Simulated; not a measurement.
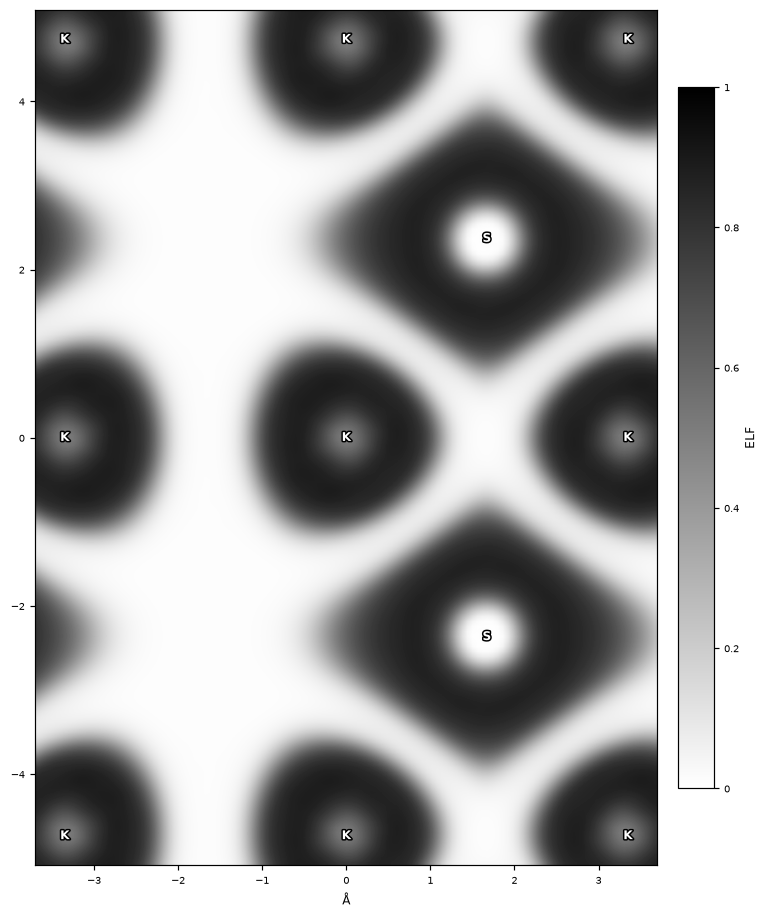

K₂S. Electron localisation function on the (101) plane of the conventional cell.

Space group Fm-3m; computed pressure about 10 GPa in this cell.

The calculation used DFT, PBEsol, PAW with the program's default frozen-core files, scalar-relativistic; relaxation of cell and atoms.

Core electrons are frozen (PAW), and the valence fields are smoothed inside the atomic spheres.

```
CELL_PARAMETERS angstrom
6.69752 0.00000 0.00000
0.00000 6.69752 0.00000
0.00000 0.00000 6.69752
ATOMIC_POSITIONS crystal
K 0.75000 0.25000 0.75000
K 0.25000 0.25000 0.25000
K 0.25000 0.75000 0.75000
K 0.75000 0.75000 0.25000
K 0.25000 0.25000 0.75000
K 0.75000 0.25000 0.25000
K 0.75000 0.75000 0.75000
K 0.25000 0.75000 0.25000
S 0.50000 0.00000 0.50000
S 0.00000 0.00000 0.00000
S 0.00000 0.50000 0.50000
S 0.50000 0.50000 0.00000
```

### What does the map show?

- Atoms in the plane: K and S.
- K–S (2.90 Å): the ELF peaks at about 0.85 in the valence shell of S, 0.8 Å from its nucleus, and drops to about 0.10 between the two atoms (a largely ionic contact).
- The features right at K lie inside the PAW spheres, where the map follows smoothed inner orbitals and isn't to be read closely.

### Metal or insulator at this level of theory?

It is gapped, with a Kohn–Sham gap of 3.0 eV on the k-point mesh, an upper bound to the gap of this method.

Timing: the PBEsol relaxation behind this (3 atoms in its input) took 5.9 s on one thread of Intel Xeon 6975P-C (Granite Rapids), with a peak memory of 0.37 GiB. Command: `dft run input.yaml --threads 1 --pin off --max-ram 3072MiB --backend cpu --events-out ev --progress --plain --runs-dir out`. The host was shared, and the program was a development build.
